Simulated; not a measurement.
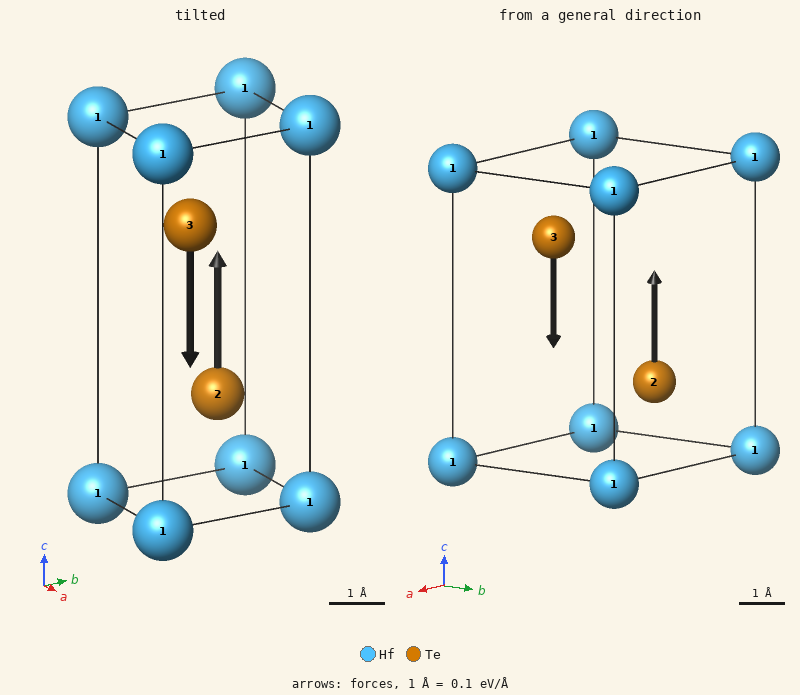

We look at a spheres-only model of the crystal slightly off an axis and from a general direction. Thin lines show the simulation cell, with boundary atoms drawn in all their periodic places. The arrows are the computed forces on the atoms.

System: HfTe2. All computed values are from DFT PBE+D3(BJ), scalar-relativistic, plane waves, PAW. Settings: a 420 eV plane-wave basis, a 12×12×6 k-point grid, Gaussian smearing of 0.1 eV, no spin polarisation.

> Judging by the arrows, is the geometry relaxed?

No. The atoms still feel forces of up to about 0.22 eV/Å, far above a usual threshold of 0.01 to 0.03 eV/Å.

> Find the atom with the largest force.

Te2 and Te3, about 0.22 eV/Å.

The structure was taken from a structure listed in the Materials Project. Earlier steps of the study may have refined or changed the cell and positions. The program was used for an electronic-structure calculation on it.

Run time: the PBE+D3(BJ) single point behind this (3 atoms in its input) needed 15 s of wall time on one thread of Arm Neoverse V2, with a peak memory of 0.51 GiB. The host was shared with other jobs. The program was a development build.
